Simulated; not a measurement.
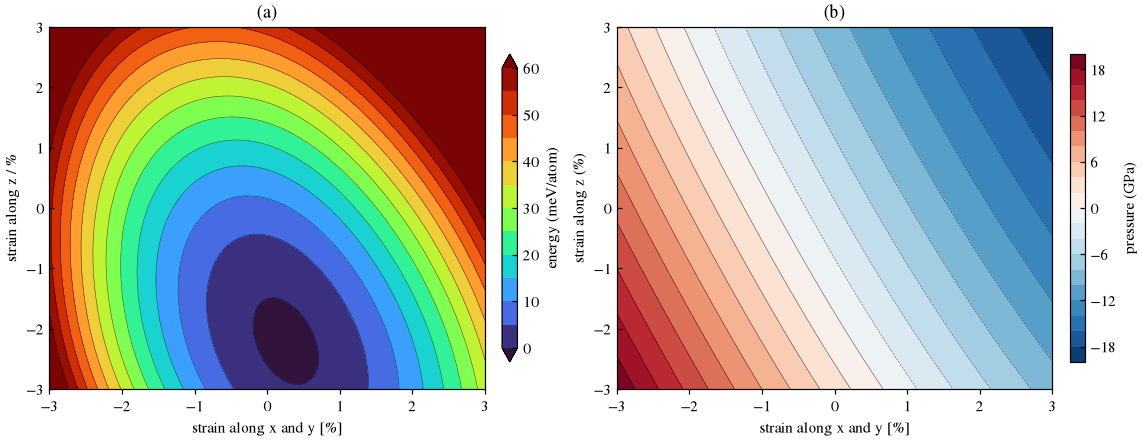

Mo (P6/mmm, No. 191; 1 atom in the cell). The cell is strained homogeneously, by one strain along x and y and another along z, with fractional coordinates fixed (x along [1 0 0], z along [0 0 1] of the conventional cell). The first coordinate is: strain along x and y; the second: strain along z. The scan uses a 5 × 5 grid. Points are written as (first, second). Energies: meV/atom, counted from the lowest grid point. The reference cell is the one listed in the database, not relaxed at this level. Method: DFT PBEsol, scalar-relativistic, plane waves, PAW. Settings: cutoff 420 eV, k-mesh 18×18×18, gaussian smearing 0.15 eV, no spin polarisation.

Panel (a) is the energy and panel (b) the computed pressure on the same grid.

The picture shows filled contours, one colour for all values above the top of the scale. Between grid points the surface is interpolated.

### How does the pressure vary over the map, and what is it at the lowest grid point?

It runs from −19.3 GPa at (3.0 %, 3.0 %) to 19.6 GPa at (−3.0 %, −3.0 %). At the lowest grid point, (0.0 %, −1.5 %), it is −0.5 GPa.
